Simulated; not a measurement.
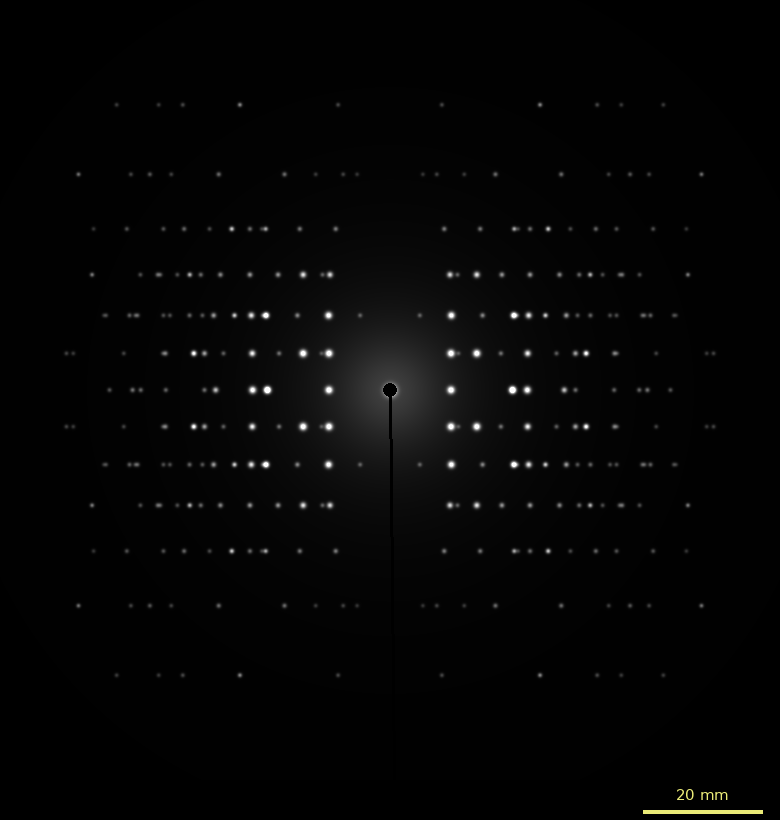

Simulated X-ray rotation photograph: Mo Kα radiation (λ = 0.7107 Å), cylindrical film of radius 57.3 mm unrolled, rotation axis vertical and normal to the beam, kinematic intensities without Lorentz or polarisation factors, the film spanning ±63° about the beam; spots down to d = 0.72 Å.

Measure the layer lines and find the identity period along the axis.

Answer. The first layer line lies 6.2 mm from the equator, so tan ν = 0.108, sin ν = 0.107 and the period is λ/sin ν = 6.62 Å. Further lines follow at 12.6, 19.5, 27.2, 36.4, 48.2 mm.

The crystal is H, space group Cmcm (No. 63), a = 3.96 Å, b = 6.62 Å, c = 7.89 Å. Structure: the end point of a relaxation with DFT r2SCAN, scalar-relativistic, plane waves, PAW.

About which axis was it rotated?

Answer. About [010], whose length in the conventional cell is 6.623 Å.

The r2SCAN cell relaxation behind this (4 atoms in its input) needed 15 s of wall time on one thread (processor not recorded). The program was a development build.
